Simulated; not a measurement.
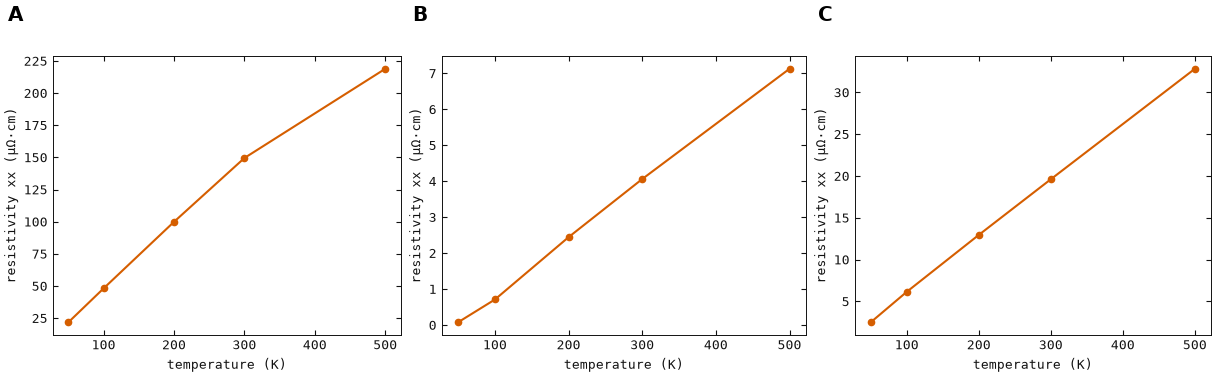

Each panel shows the resistivity xx against temperature for one of these solids: Bi₂Pd, I4/mmm (No. 139), 24.1 Å³/atom; CdTe, Fm-3m (No. 225), 27.0 Å³/atom; NbMoW, Fmm2 (No. 42), 16.1 Å³/atom.

How it was computed, with an electronic-structure code: plane-wave density functional theory, PAW datasets, Methfessel-Paxton smearing 0.2 eV: resistivity and Hall coefficient from the Boltzmann equation with scattering by harmonic phonons alone, displaced supercell. Level: PBEsol, no spin polarisation.

Question: Which panel belongs to which solid?

Answer: A is CdTe (resistivity xx from 22 μΩ·cm to 219 μΩ·cm); B is NbMoW (resistivity xx from 0.078 μΩ·cm to 7.127 μΩ·cm); C is Bi₂Pd (resistivity xx from 2.5 μΩ·cm to 32.8 μΩ·cm).

For Bi₂Pd, limits of the calculation: no spin-orbit coupling, which matters for these elements; not converged in the fine mesh; small supercell, couplings not converged in it.

For CdTe, limits of the calculation: no spin-orbit coupling, which matters for these elements; not converged in the fine mesh; small supercell, couplings not converged in it.

For NbMoW, limits of the calculation: no spin-orbit coupling, which matters for these elements; not converged in the fine mesh; small supercell, couplings not converged in it.

Time and hardware: 3 timed runs behind this (PBEsol phonon) took 84 s to 29 min of wall time each, on 8 threads of various Arm Neoverse and Intel Xeon processors. Launch command: `dft run input.yaml --threads 8 --pin off --max-ram 15360MiB --backend cpu --events-out ev --progress --plain --runs-dir out`. The hosts were shared, and the program was a development build.
